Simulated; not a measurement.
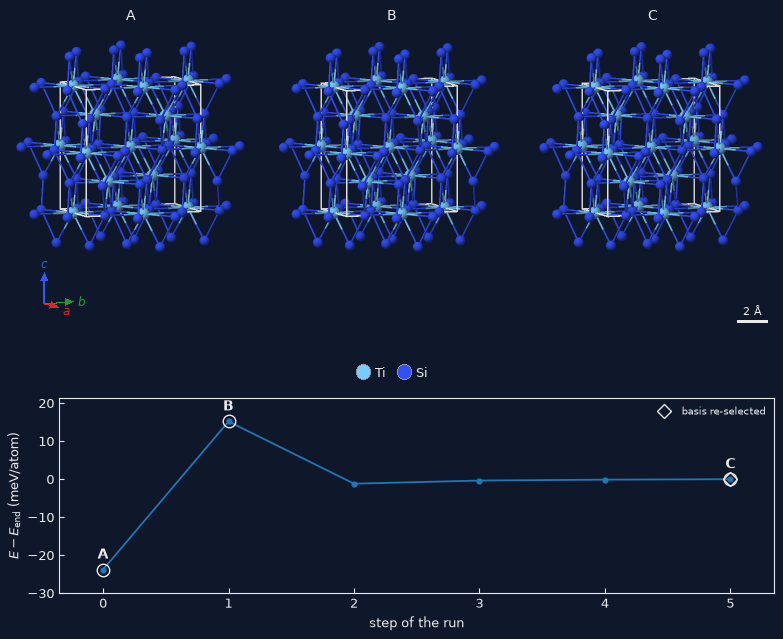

Frames of a relaxation of a crystal of TiSi₂ (set up in Fddd), marked on the history of the run. The picture is a ball-and-stick view of the conventional cell (4 times the calculation's cell), seen slightly off an axis. Lengths and directions refer to the drawn axes.

The run lets cell and atoms move.

All numbers below come from an electronic-structure code, Kohn-Sham DFT of a periodic cell, PBE, built-in PAW.

The input:
```yaml
crystal:
  lattice:
    - [0.0, 4.1175163063, 4.2628978354]
    - [2.3895119538, 0.0, 4.2628978354]
    - [2.3895119538, 4.1175163063, 0.0]
  atoms:
    - { symbol: Ti, position: [0.75, 0.75, 0.75] }
    - { symbol: Ti, position: [0.5, 0.5, 0.5] }
    - { symbol: Si, position: [0.41256561, 0.08743439, 0.41256561] }
    - { symbol: Si, position: [0.08743439, 0.41256561, 0.08743439] }
    - { symbol: Si, position: [0.16256561, 0.83743439, 0.16256561] }
    - { symbol: Si, position: [0.83743439, 0.16256561, 0.83743439] }
hamiltonian:
  xc: pbe
  pseudopotentials: { kind: paw }
kpoints:
  mp_grid: { grid: [7, 7, 7] }
scf:
  occupations: { method: fermi_dirac, width: 0.05 }
output:
  forces: true
  stress: true
  eigenvalues: true
relax:
  f_tol: 0.01
  max_steps: 40
  cell: { stress_tol: 0.05, p_target: 10.0 }
```

Launched with:
```bash
dft run input.yaml --threads 2 --pin off --max-ram 5632MiB --backend cpu --events-out ev --progress --plain --runs-dir out
```

Q: What happens along the run?

A: Over 4 accepted moves (5 points after the start) the energy rises by 23.8 meV per atom. With the target pressure of 10 GPa, the enthalpy E + pV changes by −18.0 meV per atom. The largest force component goes from 0.02 to 0.0003 eV/Å. The pressure goes from 2.07 to 9.99 GPa. The SCF was repeated once at an unchanged geometry on a basis and grid sized afresh for the cell, which shifted the energy by 0.1 meV per atom at most. The largest moves relative to the cell, 0.005 Å, are those of Si atoms. Ti stays in place. Cell: a 4.779 → 4.703 Å (−1.6 %), b 8.235 → 8.049 Å (−2.3 %), c 8.526 → 8.440 Å (−1.0 %). Volume −4.8 %. Near-neighbour distances that change, for instance: Si–Ti 2.779 → 2.711 Å, Ti–Ti 3.195 → 3.144 Å, Si–Ti 2.739 → 2.693 Å, Si–Ti 2.547 → 2.515 Å. The space group stays Fddd (No. 70). Energy changes below include the shifts from bases selected anew. From step 0 to 1: volume −6.2 %, energy +39.0 meV per atom. From step 1 to 5: volume +1.5 %, energy −15.2 meV per atom.

```
step  E − E(0), meV/atom  largest force component, eV/Å  pressure, GPa  volume, Å³/atom                      note
   0                0.00                         0.0204           2.07           13.981                          
   1               38.97                         0.0413          12.48           13.118                          
   2               22.60                         0.0014           9.78           13.330                          
   3               23.43                         0.0007           9.95           13.316                          
   4               23.66                         0.0004          10.00           13.312                          
   5               23.77                         0.0003           9.99           13.312  same geometry, new basis
```

The PBE cell relaxation behind this (6 atoms in its input) took 35 s on 2 threads of Arm Neoverse V1, with a peak memory of 0.41 GiB. The host was shared, and the program was a development build.
